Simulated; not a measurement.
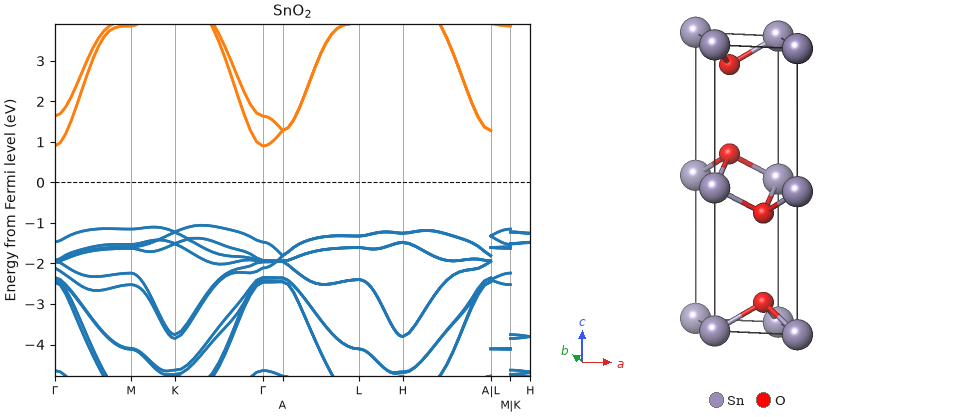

Band structure, beside the structure. Energies are counted from the Fermi level.

System: SnO$_{2}$, space group P6_3/mmc, 6 atoms in the cell; a = 3.231 Å, c = 10.791 Å (hexagonal axes).

Level of theory: LDA, built-in PAW, spin-orbit coupling, no magnetisation, 7×7×3 k mesh, 420 eV cutoff, Fermi-Dirac smearing of 0.05 eV.

**What does the band structure say about the gap?**

The bands leave a gap. The gap along this path is 1.96 eV and indirect, from the valence-band top between K and Γ to the conduction-band bottom at Γ; the smallest direct gap is 2.37 eV, at Γ. At M the top valence band lies only 0.09 eV lower.

**What are the direct gaps at A and Γ?**

The direct gaps are 3.09 eV at A and 2.37 eV at Γ.

The PAW data sets were made with another functional. LDA, GGA and most meta-GGA functionals understate gaps. The cell is at −8 GPa in this functional. The usual form of SnO2 is rutile.

Run time: the LDA band structure with spin-orbit coupling behind this (6 atoms in its input) needed 84 s (wall time) on 2 threads of Intel Xeon at 2.7 GHz, with a peak memory of 1 GiB. The host was shared, so the time is rough. The program was a development build.
